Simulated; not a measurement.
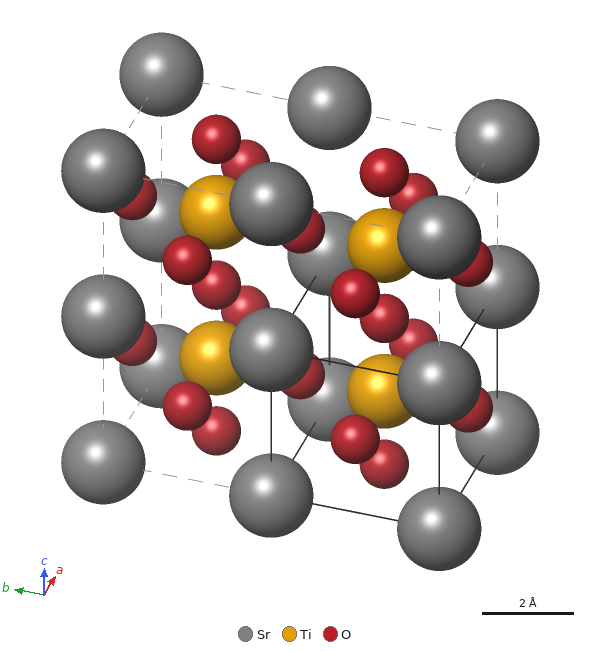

Crystal structure, spheres-only style, seen from a general direction. The simulation cell (solid box) is repeated to 1×2×2 cells.

This input was run:
```yaml
crystal:
  lattice:
    - [3.9471414764, 0.0, 0.0]
    - [0.0, 3.9471414764, 0.0]
    - [0.0, 0.0, 3.9471414764]
  atoms:
    - { symbol: Sr, position: [0.0, 0.0, 0.0] }
    - { symbol: Ti, position: [0.5, 0.5, 0.5] }
    - { symbol: O, position: [0.5, 0.0, 0.5] }
    - { symbol: O, position: [0.5, 0.5, 0.0] }
    - { symbol: O, position: [0.0, 0.5, 0.5] }
basis:
  ecutwfc: 420
kpoints:
  mp_grid: { grid: [4, 4, 4] }
hamiltonian:
  xc: pbe
scf:
  occupations: { method: fixed }
output: {}
phonons:
  method: dfpt
  dielectric: true
  rigid_motions: translations
```
Run as:
```sh
dft run input.yaml --threads 8 --pin off --max-ram 14336MiB --backend cpu --events-out ev --progress --plain --runs-dir out
```

Results below were computed with DFT PBE, scalar-relativistic, plane waves, PAW; the settings were plane waves to 420 eV, k-grid 4×4×4, no spin polarisation.

> How large a gap does the method give, if there is one?

A semiconductor at this level, with a gap of 1.81 eV on the k-mesh (the true edges may lie between mesh points, so the gap can be somewhat smaller).

> How large is ε∞?

ε∞ averages 6.3.

The model was built from a structure listed in the Materials Project. Earlier steps of the study may have refined or changed the cell and positions. It was run through an electronic-structure code as a DFT input.

Cost: the PBE phonon run behind this took 11 s of wall time on 8 threads of Arm Neoverse V1, with a peak memory of 0.63 GiB. The host was shared with other jobs. The program was a development build.
